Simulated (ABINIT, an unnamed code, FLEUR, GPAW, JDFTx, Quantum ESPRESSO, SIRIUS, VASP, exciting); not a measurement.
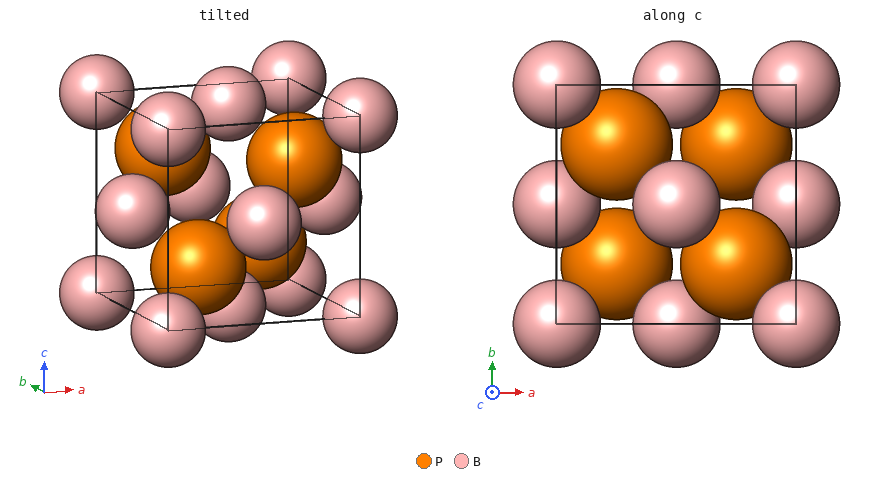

BP, zinc blende type, space group F-43m (No. 216), a = 4.538 Å, b = 4.538 Å, c = 4.538 Å, α = 90.00°, β = 90.00°, γ = 90.00°. Shown here is a space-filling view of the crystal, taken slightly off an axis and along the c axis. The wireframe shows the conventional unit cell. The cell is a structure as deposited in the Crystallography Open Database.

One fixed geometry in nine programs or potential sets. Alike in all runs: functional PBE; k mesh 10 × 10 × 10 on the run's cell of 2 atoms; occupations fermi-dirac, width 0.05 eV; no spin polarisation; no spin-orbit coupling. A dash marks a pressure that wasn't computed or isn't reliable.

| program | gap (eV) | pressure (GPa) |
| --- | --- | --- |
| ABINIT (JTH PAW PBE v2.0) | 1.24 | 1.0 |
| GPAW (PAW data 1.2.1) | 1.24 | 1.4 |
| SIRIUS (PseudoDojo 0.4.1 standard) | ? | ? |
| VASP (PBE potentials, release 64 P, B) | 1.24 | 0.9 |
| FLEUR (all-electron) | 1.25 | - |
| Quantum ESPRESSO (SSSP 1.3 efficiency) | 1.25 | 1.1 |
| unnamed code (unnamed-code PAW soft_1) | 1.24 | 1.1 |
| exciting (all-electron) | 1.25 | - |
| JDFTx (PseudoDojo 0.5 standard) | 1.25 | 1.0 |

Estimate the row of SIRIUS (PseudoDojo 0.4.1 standard).

A gap of 1.25 eV and a pressure of 1.0 GPa. The other rows span 1.24 to 1.25 eV and 0.9 to 1.4 GPa.

Is this cell larger or smaller than the equilibrium cell of this functional?

Smaller: all pressures given are positive (0.9 to 1.4 GPa), so its volume would grow, by the pressure over the bulk modulus to first order.

Gaps are the least found on the k-mesh, which can miss the band edges. Plane-wave pressures hold the error of each finite cutoff.

Notes on single rows: JDFTx (PseudoDojo 0.5 standard): the empty levels aren't tightly converged.

Run times:

- ABINIT: started by `abinit run.abi > log 2>&1`.
- GPAW: started by `OMP_NUM_THREADS=1 python run.py`.
- VASP: started by `mpirun -np 1 vasp_std > vasp.out`.
- FLEUR: started by `inpgen -f crystal.txt -profile fastHighL; fleur_MPI`.
- unnamed code: 0.83 s of wall time on 1 thread of an Intel Xeon at 2.3 GHz, started by `dft run input.yaml --threads 1 --pin off --max-ram 3584MiB --backend cpu --events-out ev --progress --plain --runs-dir out`.
- exciting: started by `OMP_NUM_THREADS=1 exciting_smp`.
- JDFTx: started by `jdftx -c 1 -i BP.in -o BP.out`.

Timed once on a shared host, so it is rough. A time includes anything else that the run computed. The unnamed code was a development build. Quantum ESPRESSO was version 7.5.
